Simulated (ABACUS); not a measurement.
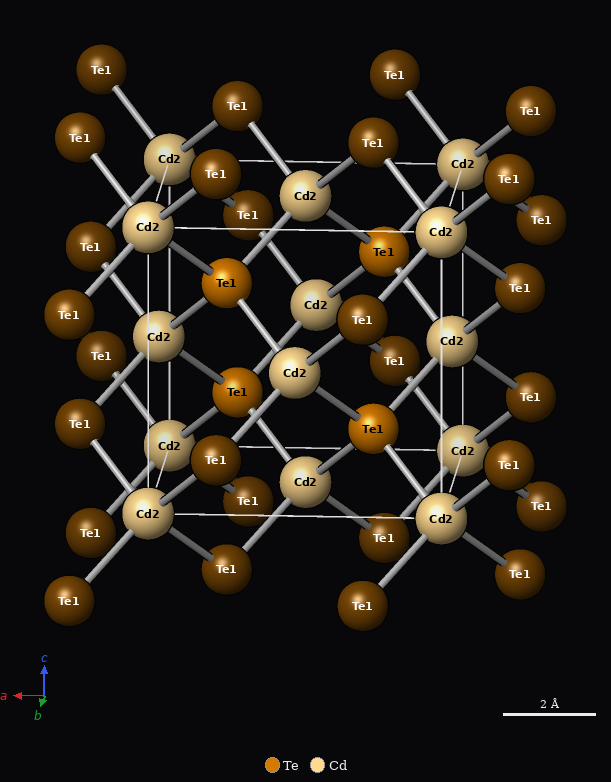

Figure 1. The starting structure (ball-and-stick view of the cell 4 times as large as that of the calculation, set on its symmetry axes, seen at an oblique angle; neighbours outside the cell are drawn fainter; atoms are numbered from 1 in the order of the input).

## Geometry relaxation of CdTe (part 1 of 2)

- system: CdTe (F-43m, 2 atoms in the cell)
- method: Kohn-Sham DFT of a periodic cell, SCAN, SG15 ONCV 1.2 PBE, no spin polarisation (ABACUS 3.10.1)

The structure derives from an entry of the Crystallography Open Database.

**The input**
```
INPUT_PARAMETERS
suffix              CdTe
calculation         cell-relax
basis_type          pw
pseudo_dir          ./
latname             fcc
symmetry            1
dft_functional      scan
ecutwfc             119
pseudo_rcut         10
nspin               1
nbands              22
ks_solver           dav
smearing_method     fd
smearing_sigma      0.00367493
scf_thr             1e-08
scf_nmax            100
mixing_type         broyden
mixing_beta         0.7
cal_force           1
cal_stress          1
mixing_tau          1
relax_nmax          60
force_thr_ev        0.02
relax_method        cg
out_stru            1
stress_thr          0.2
kpar                4
```

**File STRU**
```
ATOMIC_SPECIES
Te 127.6000 Te_ONCV_PBE-1.2.upf
Cd 112.4140 Cd_ONCV_PBE-1.2.upf

LATTICE_CONSTANT
12.1131444589

ATOMIC_POSITIONS
Direct

Te
0.0
1
0.2500000000 0.2500000000 0.2500000000 1 1 1

Cd
0.0
1
0.0000000000 0.0000000000 0.0000000000 1 1 1
```

**File KPT**
```
K_POINTS
0
Gamma
4 4 4 0 0 0
```

Launched with:
```bash
OMP_NUM_THREADS=1 mpirun -np 4 abacus > log
```

**What the program printed**
```
ABACUS v3.10.1

               Atomic-orbital Based Ab-initio Computation at UStc

 ------------------------------------------------------------------------------------

 READING GENERAL INFORMATION
                           global_out_dir = OUT.CdTe/
                           global_in_card = INPUT
                               pseudo_dir = ./
                              orbital_dir =
                                    DSIZE = 4
                                    GSIZE = 1

 READING UNITCELL INFORMATION
                                    ntype = 2
                  lattice constant (Bohr) = 12.1131
              lattice constant (Angstrom) = 6.41

 READING ATOM TYPE 1
                               atom label = Te
                      L=0, number of zeta = 1
                      L=1, number of zeta = 1
                      L=2, number of zeta = 1
             number of atom for this type = 1

 READING ATOM TYPE 2
                               atom label = Cd
                      L=0, number of zeta = 1
                      L=1, number of zeta = 1
                      L=2, number of zeta = 1
             number of atom for this type = 1

                        TOTAL ATOM NUMBER = 2
DIRECT COORDINATES
    atom                   x                   y                   z     mag                  vx                  vy                  vz
taud_Te1            0.2500000000        0.2500000000        0.2500000000  0.0000        0.0000000000        0.0000000000        0.0000000000
taud_Cd1            0.0000000000        0.0000000000        0.0000000000  0.0000        0.0000000000        0.0000000000        0.0000000000

                          Volume (Bohr^3) = 444.335
                             Volume (A^3) = 65.8436

 Lattice vectors: (Cartesian coordinate: in unit of a_0)
                 -0.5                  +0                +0.5
                   +0                +0.5                +0.5
                 -0.5                +0.5                  +0
 Reciprocal vectors: (Cartesian coordinate: in unit of 2 pi/a_0)
                   -1                  -1                  +1
                   +1                  +1                  +1
                   -1                  +1                  -1
 The esolver type has been set to : ksdft_pw

                PAO radial cut off (Bohr) = 10

 Read in pseudopotential file is Te_ONCV_PBE-1.2.upf
                     pseudopotential type = NC
          exchange-correlation functional = PBE
                 nonlocal core correction = 0
                        valence electrons = 16
                                     lmax = 2
                           number of zeta = 0
                     number of projectors = 6
                           L of projector = 0
                           L of projector = 0
                           L of projector = 1
                           L of projector = 1
                           L of projector = 2
                           L of projector = 2
 XC functional updated to : scan
          exchange-correlation functional = SCAN
                PAO radial cut off (Bohr) = 10

 Read in pseudopotential file is Cd_ONCV_PBE-1.2.upf
                     pseudopotential type = NC
          exchange-correlation functional = PBE
                 nonlocal core correction = 0
                        valence electrons = 20
                                     lmax = 2
                           number of zeta = 0
                     number of projectors = 6
                           L of projector = 0
                           L of projector = 0
                           L of projector = 1
                           L of projector = 1
                           L of projector = 2
                           L of projector = 2
 XC functional updated to : scan
          exchange-correlation functional = SCAN
     initial pseudo atomic orbital number = 0

 SETUP THE ELECTRONS NUMBER
            electron number of element Te = 16
      total electron number of element Te = 16
            electron number of element Cd = 20
      total electron number of element Cd = 20
            AUTOSET number of electrons:  = 36
                           occupied bands = 18
                                   NBANDS = 22
                                   NLOCAL = 18

%%%%%%%%%%%%%%%%%%%%%%%%%%%%%%%%%%%%%%%%%%%%%%%%%%%%%%%%%%%%%%%%%%%%%%%%%%%%%%%%%%%%%%%%%%%%%%%%%%%%%%%%%%
 Warning: the number of valence electrons in pseudopotential > 6 for Te: [Kr] 4d10 5s2 5p4
 Warning: the number of valence electrons in pseudopotential > 12 for Cd: [Kr] 4d10 5s2
 Pseudopotentials with additional electrons can yield (more) accurate outcomes, but may be less efficient.
 If you're confident that your chosen pseudopotential is appropriate, you can safely ignore this warning.
%%%%%%%%%%%%%%%%%%%%%%%%%%%%%%%%%%%%%%%%%%%%%%%%%%%%%%%%%%%%%%%%%%%%%%%%%%%%%%%%%%%%%%%%%%%%%%%%%%%%%%%%%%

 SETUP THE PLANE WAVE BASIS
 energy cutoff for charge/potential (unit:Ry) = 476
            fft grid for charge/potential = [ 60, 60, 60 ]
                        fft grid division = [ 1, 1, 1 ]
        big fft grid for charge/potential = [ 60, 60, 60 ]
                                     nbxx = 216000
                                     nrxx = 216000

 SETUP PLANE WAVES FOR CHARGE/POTENTIAL
                    number of plane waves = 78031
                         number of sticks = 2407

 PARALLEL PW FOR CHARGE/POTENTIAL
     PROC   COLUMNS(POT)             PW
        1           2407          78031
 --------------- sum -------------------
        1           2407          78031
                            number of |g| = 593
                                  max |g| = 1768
                                  min |g| = 0

----------- Double Check Mixing Parameters Begin ------------
mixing_type: broyden
mixing_beta: 0.7
mixing_gg0: 1
mixing_gg0_min: 0.1
mixing_ndim: 8
----------- Double Check Mixing Parameters End ------------

 LATTICE VECTORS: (CARTESIAN COORDINATE: IN UNIT OF A0)
                 -0.5                  +0                +0.5
                   +0                +0.5                +0.5
                 -0.5                +0.5                  +0
                       right hand lattice = 1
                                   NORM_A = 0.707107
                                   NORM_B = 0.707107
                                   NORM_C = 0.707107
                           ALPHA (DEGREE) = 60
                           BETA  (DEGREE) = 60
                           GAMMA (DEGREE) = 60

 The lattice vectors have been changed (STRU_SIMPLE.cif)

(for optimal symmetric configuration:)
                             BRAVAIS TYPE = 3
                     BRAVAIS LATTICE NAME = 03. Cubic F (face-centered)
                                    ibrav = 3
                                    IBRAV = 3
                                  BRAVAIS = FACE CENTERED CUBIC
                       LATTICE CONSTANT A = 1
Original cell was already a primitive cell.
                        ROTATION MATRICES = 48
              PURE POINT GROUP OPERATIONS = 24
                   SPACE GROUP OPERATIONS = 24
                                       C2 = 3
                                       C3 = 8
                                       C4 = 0
                                       C6 = 0
                                       S1 = 6
                                       S3 = 0
                                       S4 = 6
                                       S6 = 0
                              POINT GROUP = T_d
                                       C2 = 3
                                       C3 = 8
                                       C4 = 0
                                       C6 = 0
                                       S1 = 6
                                       S3 = 0
                                       S4 = 6
                                       S6 = 0
               POINT GROUP IN SPACE GROUP = T_d

 SETUP K-POINTS
                                    nspin = 1
                   Input type of k points = Monkhorst-Pack(Gamma)
                                   nkstot = 64
                       right hand lattice = 1
(for reciprocal lattice: )
                             BRAVAIS TYPE = 2
                     BRAVAIS LATTICE NAME = 02. Cubic I (body-centered)
                                    ibrav = 2
                       right hand lattice = 1
(for k-lattice: )
                             BRAVAIS TYPE = 2
                     BRAVAIS LATTICE NAME = 02. Cubic I (body-centered)
                                    ibrav = 2
                       right hand lattice = 1
                        ROTATION MATRICES = 48
                               nkstot_ibz = 8
K-POINTS REDUCTION ACCORDING TO SYMMETRY
     IBZ    DIRECT_X    DIRECT_Y    DIRECT_Z  WEIGHT  ibz2bz
       1  0.00000000  0.00000000  0.00000000  0.0156       0
       2  0.25000000  0.25000000  0.25000000  0.1250       1
       3  0.50000000  0.50000000  0.50000000  0.0625       2
       4  0.25000000  0.25000000  0.00000000  0.0938       5
       5  0.50000000  0.50000000  0.25000000  0.3750       6
       6  0.50000000  0.25000000  0.25000000  0.1875       7
       7  0.50000000  0.50000000  0.00000000  0.0469      10
       8  0.50000000  0.25000000 -0.25000000  0.0938      27

                               nkstot now = 8
[... K-POINTS DIRECT COORDINATES: 8 rows ...]

           k-point number in this process = 2
       minimum distributed K point number = 2
[... stars of the k points ...]

[... K-POINTS CARTESIAN COORDINATES: 2 rows ...]

[... K-POINTS DIRECT COORDINATES: 2 rows ...]

 SETUP PLANE WAVES FOR WAVE FUNCTIONS
     energy cutoff for wavefunc (unit:Ry) = 119
              fft grid for wave functions = [ 60, 60, 60 ]
                    number of plane waves = 10417
                         number of sticks = 637

 PARALLEL PW FOR WAVE FUNCTIONS
     PROC   COLUMNS(POT)             PW
        1            637          10417
 --------------- sum -------------------
        1            637          10417

 SETUP NONLOCAL PSEUDOPOTENTIALS IN PLANE WAVE BASIS
 Te non-local projectors:
 projector 1 L=0
 projector 2 L=0
 projector 3 L=1
 projector 4 L=1
 projector 5 L=2
 projector 6 L=2
 Cd non-local projectors:
 projector 1 L=0
 projector 2 L=0
 projector 3 L=1
 projector 4 L=1
 projector 5 L=2
 projector 6 L=2
      TOTAL NUMBER OF NONLOCAL PROJECTORS = 36

 Init Non-Local PseudoPotential table :
 Init Non-Local-Pseudopotential done.

                                     npwx = 9729

 -------------------------------------------
 STEP OF RELAXATION : 1
 -------------------------------------------
                                 init_chg = atomic

 PW ALGORITHM --------------- ION=   1  ELEC=   1--------------------------------

 Notice: Threshold on eigenvalues was too large.
 hsover_error=0.36 > DRHO=0.103942
 Origin diag ethr = 0.01
 New diag ethr = 0.000288727

 Density error is 0.0917413448171
                          Error Threshold = 0.000288726721092
----------------------------------------------------------
     Energy           Rydberg                 eV
----------------------------------------------------------
 E_KohnSham     -484.6640356862      -6594.1925010078
 E_Harris       -486.3848225988      -6617.6050080632
 E_Fermi        0.6543030122         8.9022491848
----------------------------------------------------------

 PW ALGORITHM --------------- ION=   1  ELEC=   2--------------------------------

 Density error is 0.0184827341856
                          Error Threshold = 0.000254837068936
----------------------------------------------------------
     Energy           Rydberg                 eV
----------------------------------------------------------
 E_KohnSham     -484.8131106187      -6596.2207695181
 E_Harris       -482.6757947491      -6567.1410952664
 E_Fermi        0.6818307199         9.2767828619
----------------------------------------------------------

 PW ALGORITHM --------------- ION=   1  ELEC=   3--------------------------------

 Density error is 0.00164615080635
                          Error Threshold = 5.13409282933e-05
----------------------------------------------------------
     Energy           Rydberg                 eV
----------------------------------------------------------
 E_KohnSham     -484.8395377703      -6596.5803293624
 E_Harris       -484.3556791596      -6589.9970952298
 E_Fermi        0.6757050956         9.1934394681
----------------------------------------------------------

 PW ALGORITHM --------------- ION=   1  ELEC=   4--------------------------------

 Density error is 0.000242561453679
                          Error Threshold = 4.57264112874e-06
----------------------------------------------------------
     Energy           Rydberg                 eV
----------------------------------------------------------
 E_KohnSham     -484.8429576288      -6596.6268589249
 E_Harris       -485.1476493964      -6600.7724030969
 E_Fermi        0.6817051341         9.2750741799
----------------------------------------------------------

 PW ALGORITHM --------------- ION=   1  ELEC=   5--------------------------------

 Density error is 2.64168065296e-05
                          Error Threshold = 6.73781815775e-07
----------------------------------------------------------
     Energy           Rydberg                 eV
----------------------------------------------------------
 E_KohnSham     -484.8429137579      -6596.6262620300
 E_Harris       -484.9378119553      -6597.9174182450
 E_Fermi        0.6807303196         9.2618111473
----------------------------------------------------------

 PW ALGORITHM --------------- ION=   1  ELEC=   6--------------------------------
```
